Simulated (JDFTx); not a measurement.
**Geometry relaxation of SiC (part 1 of 2)**

SiC (P6₃mc, 8 atoms in the cell), computed with Kohn-Sham DFT of a periodic cell, PBE with D2, PseudoDojo-SR-PBE-0.5-standard, no spin polarisation (JDFTx 1.7.0 (patched build)).

The structure derives from a Materials Project entry.

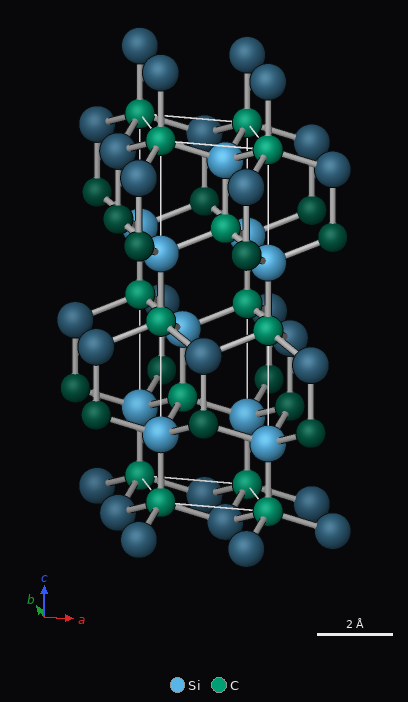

*The input geometry (ball-and-stick view of the cell of the calculation, seen slightly off an axis; neighbours outside the cell are drawn fainter). An atom can appear more than once, as a periodic image.*

Near neighbours in the periodic cell (some may lie outside the picture): Si has 4 C at 1.88 to 1.89 Å; C has 4 Si at 1.88 to 1.89 Å.

Input file
```
lattice \
    3.0756941497    -1.5378470748     0.0000000000 \
    0.0000000000     2.6636292679     0.0000000000 \
    0.0000000000     0.0000000000    10.0706464800
latt-scale 1.889726124626 1.889726124626 1.889726124626
coords-type Lattice
ion Si     0.0000000000     0.0000000000     0.1878943800 1
ion Si     0.0000000000     0.0000000000     0.6878943800 1
ion Si     0.3333333333     0.6666666667     0.4378419800 1
ion Si     0.6666666667     0.3333333333     0.9378419800 1
ion C      0.0000000000     0.0000000000     0.0004600500 1
ion C      0.0000000000     0.0000000000     0.5004600500 1
ion C      0.3333333333     0.6666666667     0.2498025900 1
ion C      0.6666666667     0.3333333333     0.7498025900 1

ion-species pseudo/Si.upf
ion-species pseudo/C.upf
elec-cutoff 41 328
elec-ex-corr gga-PBE
van-der-waals
kpoint-folding 8 8 2
elec-smearing Fermi 0.0018374661
elec-n-bands 23
electronic-SCF nIterations 100 energyDiffThreshold 1e-09
electronic-minimize nIterations 30 energyDiffThreshold 1e-7
forces-output-coords Cartesian
lattice-minimize nIterations 40 energyDiffThreshold 1e-6

dump-name run.$VAR
dump End Ecomponents EigStats BandEigs Kpoints Forces Stress ElecDensity Dtot KEdensity
```

Run on 1 thread of AMD EPYC (Zen 4), 16 GiB of memory available, shared host.

Command:
```bash
jdftx -c 1 -i SiC.in -o SiC.out
```

The program's output
```
*************** JDFTx 1.7.0 (patched build) ***************

Input parsed successfully to the following command list (including defaults):
[... the input with its defaults ...]

---------- Setting up symmetries ----------

Found 24 point-group symmetries of the bravais lattice
Found 12 space-group symmetries with basis
Applied RMS atom displacement 2.37283e-10 bohrs to make symmetries exact.

---------- Initializing the Grid ----------
R =
[      5.81222     -2.90611            0  ]
[            0      5.03353            0  ]
[            0            0      19.0308  ]
unit cell volume = 556.764
G =
[    1.08103   0.624133         -0  ]
[          0    1.24827          0  ]
[          0         -0   0.330159  ]
Minimum fftbox size, Smin = [  48  48  156  ]
Chosen fftbox size, S = [  48  48  160  ]

---------- Initializing tighter grid for wavefunction operations ----------
R =
[      5.81222     -2.90611            0  ]
[            0      5.03353            0  ]
[            0            0      19.0308  ]
unit cell volume = 556.764
G =
[    1.08103   0.624133         -0  ]
[          0    1.24827          0  ]
[          0         -0   0.330159  ]
Minimum fftbox size, Smin = [  36  36  112  ]
Chosen fftbox size, S = [  36  36  112  ]

---------- Exchange Correlation functional ----------
Initalized PBE GGA exchange.
Initalized PBE GGA correlation.

---------- Setting up pseudopotentials ----------
Width of ionic core gaussian charges (only for fluid interactions / plotting) set to 0

Reading pseudopotential file 'pseudo/Si.upf':
  'Si' pseudopotential, 'PBE' functional
  Generated using ONCVPSP code by D. R. Hamann
  4 valence electrons, 2 orbitals, 6 projectors, 1001 radial grid points, with lMax = 2
    3S    l: 0   occupation:  2.0   eigenvalue: -0.397365
    3P    l: 1   occupation:  2.0   eigenvalue: -0.149981
  Core radius for overlap checks: 1.86 bohrs.

Reading pseudopotential file 'pseudo/C.upf':
  'C' pseudopotential, 'PBE' functional
  Generated using ONCVPSP code by D. R. Hamann
  4 valence electrons, 2 orbitals, 4 projectors, 1001 radial grid points, with lMax = 1
    2S    l: 0   occupation:  2.0   eigenvalue: -0.505335
    2P    l: 1   occupation:  2.0   eigenvalue: -0.194238
  Core radius for overlap checks: 1.21 bohrs.

Initialized 2 species with 8 total atoms.

Folded 1 k-points by 8x8x2 to 128 k-points.

---------- Setting up k-points, bands, fillings ----------
Reduced to 20 k-points under symmetry.
Computing the number of bands and number of electrons
Calculating initial fillings.
nElectrons:  32.000000   nBands: 23   nStates: 20

----- Setting up reduced wavefunction bases (one per k-point) -----
average nbasis = 6982.180 , ideal nbasis = 6981.370

Initializing DFT-D2 calculator:
	Si:  C6:  160.10 Eh-a0^6  R0: 3.243 a0
	 C:  C6:   30.35 Eh-a0^6  R0: 2.744 a0

---------- Setting up ewald sum ----------
Optimum gaussian width for ewald sums = 2.320698 bohr.
Real space sum over 1183 unit cells with max indices [  6  6  3  ]
Reciprocal space sum over 3509 terms with max indices [  5  5  14  ]

---------- Allocating electronic variables ----------
Initializing wave functions:  linear combination of atomic orbitals
Si pseudo-atom occupations:   s ( 2 )  p ( 2 )
C pseudo-atom occupations:   s ( 2 )  p ( 2 )
	FillingsUpdate:  mu: +0.526299295  nElectrons: 32.000000
LCAOMinimize: Iter:   0  F: -38.1655778104279406  |grad|_K:  8.665e-03  alpha:  1.000e+00
	FillingsUpdate:  mu: +0.483618386  nElectrons: 32.000000
LCAOMinimize: Iter:   1  F: -38.5351628687672303  |grad|_K:  2.024e-04  alpha:  4.287e-01  linmin: -6.433e-01  cgtest:  9.214e-01
LCAOMinimize: Encountered beta<0, resetting CG.
[... 5 lines of inner loops ...]
LCAOMinimize: Iter:   4  F: -38.5353804870419623  |grad|_K:  6.235e-07  alpha:  4.999e-01  linmin: -4.719e-06  cgtest:  1.159e-03
	FillingsUpdate:  mu: +0.483208032  nElectrons: 32.000000
LCAOMinimize: Iter:   5  F: -38.5353804892272365  |grad|_K:  9.763e-08  alpha:  5.162e-01  linmin:  1.737e-04  cgtest: -7.657e-04
LCAOMinimize: Converged (|Delta F|<1.000000e-06 for 2 iters).

--------- Lattice Minimization ---------

-------- Electronic minimization -----------
Will mix electronic density at each iteration.
	FillingsUpdate:  mu: +0.483208032  nElectrons: 32.000000
	FillingsUpdate:  mu: +0.394092025  nElectrons: 32.000000
SCF: Cycle:  0   F: -38.868582040595058   dF: -3.332e-01   |Residual|: 1.216e-01   |deigs|: 5.799e-02
	FillingsUpdate:  mu: +0.391716730  nElectrons: 32.000000
SCF: Cycle:  1   F: -38.877576511156747   dF: -8.994e-03   |Residual|: 6.616e-02   |deigs|: 5.022e-03
	FillingsUpdate:  mu: +0.392495558  nElectrons: 32.000000
SCF: Cycle:  2   F: -38.878419459290150   dF: -8.429e-04   |Residual|: 1.108e-02   |deigs|: 1.838e-03
	FillingsUpdate:  mu: +0.393704014  nElectrons: 32.000000
SCF: Cycle:  3   F: -38.878597502014529   dF: -1.780e-04   |Residual|: 5.665e-03   |deigs|: 1.314e-03
	FillingsUpdate:  mu: +0.393749256  nElectrons: 32.000000
SCF: Cycle:  4   F: -38.878615409985557   dF: -1.791e-05   |Residual|: 1.341e-03   |deigs|: 3.162e-04
	FillingsUpdate:  mu: +0.393742652  nElectrons: 32.000000
SCF: Cycle:  5   F: -38.878618335749806   dF: -2.926e-06   |Residual|: 8.954e-04   |deigs|: 1.708e-04
	FillingsUpdate:  mu: +0.393807639  nElectrons: 32.000000
SCF: Cycle:  6   F: -38.878620118467204   dF: -1.783e-06   |Residual|: 1.133e-04   |deigs|: 1.246e-04
	FillingsUpdate:  mu: +0.393815505  nElectrons: 32.000000
SCF: Cycle:  7   F: -38.878620617078688   dF: -4.986e-07   |Residual|: 1.038e-04   |deigs|: 9.799e-05
	FillingsUpdate:  mu: +0.393810323  nElectrons: 32.000000
SCF: Cycle:  8   F: -38.878620836108340   dF: -2.190e-07   |Residual|: 1.076e-05   |deigs|: 8.719e-05
	FillingsUpdate:  mu: +0.393809709  nElectrons: 32.000000
SCF: Cycle:  9   F: -38.878620934152906   dF: -9.804e-08   |Residual|: 2.349e-05   |deigs|: 7.559e-05
	FillingsUpdate:  mu: +0.393810779  nElectrons: 32.000000
SCF: Cycle: 10   F: -38.878620986739350   dF: -5.259e-08   |Residual|: 1.490e-05   |deigs|: 9.288e-05
	FillingsUpdate:  mu: +0.393810974  nElectrons: 32.000000
SCF: Cycle: 11   F: -38.878621005373695   dF: -1.863e-08   |Residual|: 1.687e-05   |deigs|: 7.075e-05
	FillingsUpdate:  mu: +0.393810927  nElectrons: 32.000000
SCF: Cycle: 12   F: -38.878621014840220   dF: -9.467e-09   |Residual|: 1.909e-05   |deigs|: 7.101e-05
	FillingsUpdate:  mu: +0.393810708  nElectrons: 32.000000
SCF: Cycle: 13   F: -38.878621018393588   dF: -3.553e-09   |Residual|: 2.367e-05   |deigs|: 7.224e-05
	FillingsUpdate:  mu: +0.393812147  nElectrons: 32.000000
SCF: Cycle: 14   F: -38.878621020998338   dF: -2.605e-09   |Residual|: 2.955e-06   |deigs|: 1.403e-04
	FillingsUpdate:  mu: +0.393811997  nElectrons: 32.000000
SCF: Cycle: 15   F: -38.878621021617676   dF: -6.193e-10   |Residual|: 2.041e-06   |deigs|: 6.333e-05
	FillingsUpdate:  mu: +0.393811960  nElectrons: 32.000000
SCF: Cycle: 16   F: -38.878621021882807   dF: -2.651e-10   |Residual|: 1.845e-06   |deigs|: 4.536e-05
SCF: Converged (|Delta E|<1.000000e-09 for 2 iters).

Setting wave functions to eigenvectors of Hamiltonian
# Lattice vectors:
R =
[      5.81222     -2.90611            0  ]
[            0      5.03353            0  ]
[            0            0      19.0308  ]
unit cell volume = 556.764

# Strain tensor in Cartesian coordinates:
[            0            0            0  ]
[            0            0            0  ]
[            0            0            0  ]

# Stress tensor in Cartesian coordinates [Eh/a0^3]:
[ -5.78459e-06            0            0  ]
[            0 -5.78459e-06            0  ]
[            0            0 -2.16189e-05  ]

# Ionic positions in lattice coordinates:
ion Si   0.000000000000000   0.000000000000000   0.187894380000000 1
ion Si   0.000000000000000   0.000000000000000   0.687894380000000 1
ion Si   0.333333333333333   0.666666666666667   0.437841980000000 1
ion Si   0.666666666666667   0.333333333333333   0.937841980000000 1
ion C   0.000000000000000   0.000000000000000   0.000460050000000 1
ion C   0.000000000000000   0.000000000000000   0.500460050000000 1
ion C   0.333333333333333   0.666666666666667   0.249802590000000 1
ion C   0.666666666666667   0.333333333333333   0.749802590000000 1

# Forces in Cartesian coordinates:
force Si  -0.000000000000000  -0.000000000000000  -0.000980505513489 1
force Si   0.000000000000000   0.000000000000000  -0.000980505513489 1
force Si  -0.000000000000000   0.000000000000000  -0.000072632086781 1
force Si   0.000000000000000  -0.000000000000000  -0.000072632086781 1
force C   0.000000000000000  -0.000000000000000   0.000890001360014 1
force C  -0.000000000000000  -0.000000000000000   0.000890001360014 1
force C   0.000000000000000   0.000000000000000   0.000164082557272 1
force C  -0.000000000000000   0.000000000000000   0.000164082557272 1

# Energy components:
   Eewald =      -41.8766357495740920
       EH =        4.6942048824926674
     Eloc =      -13.4027897389875719
      Enl =        1.0374512044620536
     EvdW =       -0.0715799294535747
      Exc =      -15.1272694553110725
 Exc_core =        2.2729986081420854
       KE =       23.5949991563475443
-------------------------------------
     Etot =      -38.8786210218819548
       TS =        0.0000000000008561
-------------------------------------
        F =      -38.8786210218828074

LatticeMinimize: Iter:   0  F: -38.878621021882807  |grad|_K:  2.453e-03

#--- Lowdin population analysis ---
# oxidation-state Si +1.103 +1.103 +1.089 +1.089
# oxidation-state C -1.017 -1.017 -1.029 -1.029

-------- Electronic minimization -----------
Will mix electronic density at each iteration.
	FillingsUpdate:  mu: +0.393811960  nElectrons: 32.000000
	FillingsUpdate:  mu: +0.393692184  nElectrons: 32.000000
SCF: Cycle:  0   F: -38.878625809133268   dF: -5.418e-07   |Residual|: 3.396e-04   |deigs|: 5.234e-05
	FillingsUpdate:  mu: +0.393689052  nElectrons: 32.000000
SCF: Cycle:  1   F: -38.878626162249851   dF: -3.531e-07   |Residual|: 1.452e-04   |deigs|: 4.767e-05
	FillingsUpdate:  mu: +0.393686538  nElectrons: 32.000000
SCF: Cycle:  2   F: -38.878626249058975   dF: -8.681e-08   |Residual|: 6.764e-05   |deigs|: 5.255e-05
	FillingsUpdate:  mu: +0.393687838  nElectrons: 32.000000
SCF: Cycle:  3   F: -38.878626254279936   dF: -5.221e-09   |Residual|: 3.133e-05   |deigs|: 5.058e-05
	FillingsUpdate:  mu: +0.393688385  nElectrons: 32.000000
SCF: Cycle:  4   F: -38.878626256185434   dF: -1.905e-09   |Residual|: 2.059e-05   |deigs|: 3.765e-05
	FillingsUpdate:  mu: +0.393687993  nElectrons: 32.000000
SCF: Cycle:  5   F: -38.878626257207394   dF: -1.022e-09   |Residual|: 6.338e-06   |deigs|: 3.247e-05
	FillingsUpdate:  mu: +0.393687918  nElectrons: 32.000000
SCF: Cycle:  6   F: -38.878626257461214   dF: -2.538e-10   |Residual|: 3.013e-06   |deigs|: 3.238e-05
	FillingsUpdate:  mu: +0.393687899  nElectrons: 32.000000
SCF: Cycle:  7   F: -38.878626257531927   dF: -7.071e-11   |Residual|: 2.053e-06   |deigs|: 2.887e-05
SCF: Converged (|Delta E|<1.000000e-09 for 2 iters).

Setting wave functions to eigenvectors of Hamiltonian
# Lattice vectors:
R =
[       5.8125     -2.90625            0  ]
[            0      5.03377            0  ]
[            0            0      19.0341  ]
unit cell volume = 556.916

# Strain tensor in Cartesian coordinates:
[  4.75878e-05            0            0  ]
[            0  4.75878e-05            0  ]
[            0            0  0.000177851  ]

# Stress tensor in Cartesian coordinates [Eh/a0^3]:
[ -3.82584e-06            0            0  ]
[            0 -3.82584e-06            0  ]
[            0            0 -1.93997e-05  ]

# Ionic positions in lattice coordinates:
ion Si   0.000000000000000  -0.000000000000000   0.187842845437022 1
ion Si   0.000000000000000  -0.000000000000000   0.687842845437022 1
ion Si   0.333333333333333   0.666666666666667   0.437838151006744 1
ion Si   0.666666666666667   0.333333333333333   0.937838151006744 1
ion C   0.000000000000000  -0.000000000000000   0.000506804023784 1
ion C   0.000000000000000  -0.000000000000000   0.500506804023784 1
ion C   0.333333333333333   0.666666666666667   0.249811199532450 1
ion C   0.666666666666667   0.333333333333333   0.749811199532450 1

# Forces in Cartesian coordinates:
force Si  -0.000000000000000   0.000000000000000  -0.000630422864818 1
force Si   0.000000000000000   0.000000000000000  -0.000630422864817 1
force Si   0.000000000000000   0.000000000000000  -0.000061163263411 1
force Si  -0.000000000000000  -0.000000000000000  -0.000061163263411 1
force C   0.000000000000000   0.000000000000000   0.000586779238123 1
force C   0.000000000000000  -0.000000000000000   0.000586779238123 1
force C  -0.000000000000000   0.000000000000000   0.000104846667200 1
force C  -0.000000000000000   0.000000000000000   0.000104846667200 1

# Energy components:
   Eewald =      -41.8729128561309025
       EH =        4.6945103081599324
     Eloc =      -13.4052272905244418
      Enl =        1.0376452918165486
     EvdW =       -0.0715661455883616
      Exc =      -15.1264305001681389
 Exc_core =        2.2729985877224079
       KE =       23.5923563471819087
-------------------------------------
     Etot =      -38.8786262575310531
       TS =        0.0000000000008712
-------------------------------------
        F =      -38.8786262575319270

LatticeMinimize: Iter:   1  F: -38.878626257531927  |grad|_K:  1.836e-03  alpha:  1.000e+00  linmin: -2.076e-01

#--- Lowdin population analysis ---
# oxidation-state Si +1.103 +1.103 +1.089 +1.089
# oxidation-state C -1.017 -1.017 -1.028 -1.028

-------- Electronic minimization -----------
Will mix electronic density at each iteration.
	FillingsUpdate:  mu: +0.393687899  nElectrons: 32.000000
	FillingsUpdate:  mu: +0.393330620  nElectrons: 32.000000
SCF: Cycle:  0   F: -38.878632834615544   dF: -2.568e-06   |Residual|: 5.331e-04   |deigs|: 2.689e-05
	FillingsUpdate:  mu: +0.393321771  nElectrons: 32.000000
SCF: Cycle:  1   F: -38.878633552074845   dF: -7.175e-07   |Residual|: 2.469e-04   |deigs|: 2.994e-05
	FillingsUpdate:  mu: +0.393314147  nElectrons: 32.000000
SCF: Cycle:  2   F: -38.878633742188171   dF: -1.901e-07   |Residual|: 9.872e-05   |deigs|: 3.402e-05
	FillingsUpdate:  mu: +0.393316822  nElectrons: 32.000000
SCF: Cycle:  3   F: -38.878633759438543   dF: -1.725e-08   |Residual|: 5.381e-05   |deigs|: 2.904e-05
	FillingsUpdate:  mu: +0.393319068  nElectrons: 32.000000
SCF: Cycle:  4   F: -38.878633764701391   dF: -5.263e-09   |Residual|: 2.850e-05   |deigs|: 2.518e-05
	FillingsUpdate:  mu: +0.393318314  nElectrons: 32.000000
SCF: Cycle:  5   F: -38.878633767165113   dF: -2.464e-09   |Residual|: 1.038e-05   |deigs|: 2.364e-05
	FillingsUpdate:  mu: +0.393318308  nElectrons: 32.000000
SCF: Cycle:  6   F: -38.878633767927766   dF: -7.627e-10   |Residual|: 2.533e-06   |deigs|: 1.969e-05
	FillingsUpdate:  mu: +0.393318313  nElectrons: 32.000000
SCF: Cycle:  7   F: -38.878633768160910   dF: -2.331e-10   |Residual|: 1.853e-06   |deigs|: 1.729e-05
SCF: Converged (|Delta E|<1.000000e-09 for 2 iters).

Setting wave functions to eigenvectors of Hamiltonian
# Lattice vectors:
R =
[      5.81296     -2.90648            0  ]
[  1.38477e-14      5.03417            0  ]
[            0            0      19.0461  ]
unit cell volume = 557.355

# Strain tensor in Cartesian coordinates:
[  0.000126912            0            0  ]
[            0  0.000126912            0  ]
[            0            0   0.00080811  ]

# Stress tensor in Cartesian coordinates [Eh/a0^3]:
[ -2.87244e-07            0            0  ]
[            0 -2.87244e-07            0  ]
[            0            0  -8.9021e-06  ]

# Ionic positions in lattice coordinates:
ion Si  -0.000000000000000  -0.000000000000000   0.187764642999599 1
ion Si  -0.000000000000000  -0.000000000000000   0.687764642999599 1
ion Si   0.333333333333333   0.666666666666667   0.437826354874903 1
ion Si   0.666666666666667   0.333333333333333   0.937826354874903 1
ion C   0.000000000000000  -0.000000000000000   0.000583940577051 1
ion C   0.000000000000000   0.000000000000000   0.500583940577051 1
ion C   0.333333333333333   0.666666666666667   0.249824061548447 1
ion C   0.666666666666667   0.333333333333333   0.749824061548447 1
```
